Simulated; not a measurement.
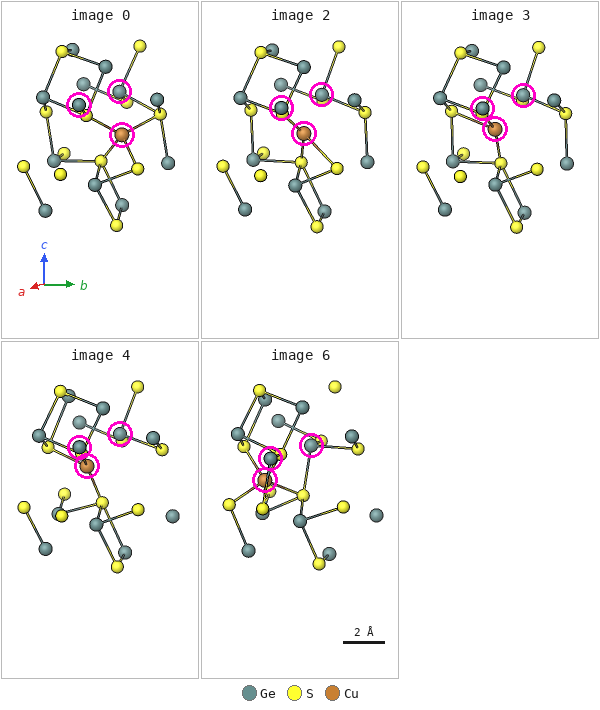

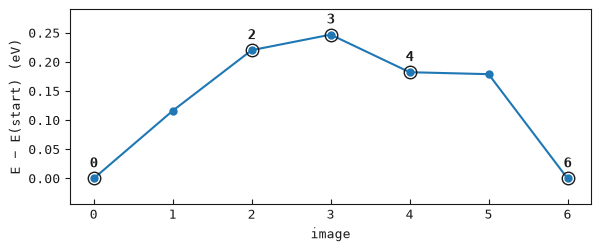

A nudged-elastic-band calculation for a defect cell of composition CuGe8S8 (cell charge +1) (17 atoms in the cell). Images are numbered from 0 (start) to 6 (end). Style: ball-and-stick. Shown: the atoms within 5.1 Å of the middle of the path, slightly off an axis. The atoms that move most are ringed. Bonds to atoms that aren't drawn are left out.

Method: DFT PBE, scalar-relativistic, plane waves, PAW. Run with plane-wave cutoff 420 eV; k-point mesh 3 × 3 × 2; Gaussian smearing 0.02 eV; 5 movable images; climbing image.

> Describe the mechanism and the energy profile.

The barrier is about 0.247 eV in both directions, with image 3 at the top; the ends have the same energy. The Cu atom travels furthest, 2.90 Å from end to end, roughly along −b, on a path that bends up to 0.79 Å away from the straight line. At the highest image its nearest neighbour (S) is 2.16 Å away, against 2.33 Å at the start, and the surrounding atoms stand up to 0.46 Å off the mean of their end positions. The band is converged.

Limits of the set-up: the periodic images lie only 5.8 Å apart, so the values are limited by the cell's size; the cell is charged, on a uniform background, and energies carry no finite-size correction.

Cost: 7.2 min on 4 threads of AMD EPYC 9R45 96-Core Processor (Zen 5), with other jobs on the host, peak memory 2.4 GiB.
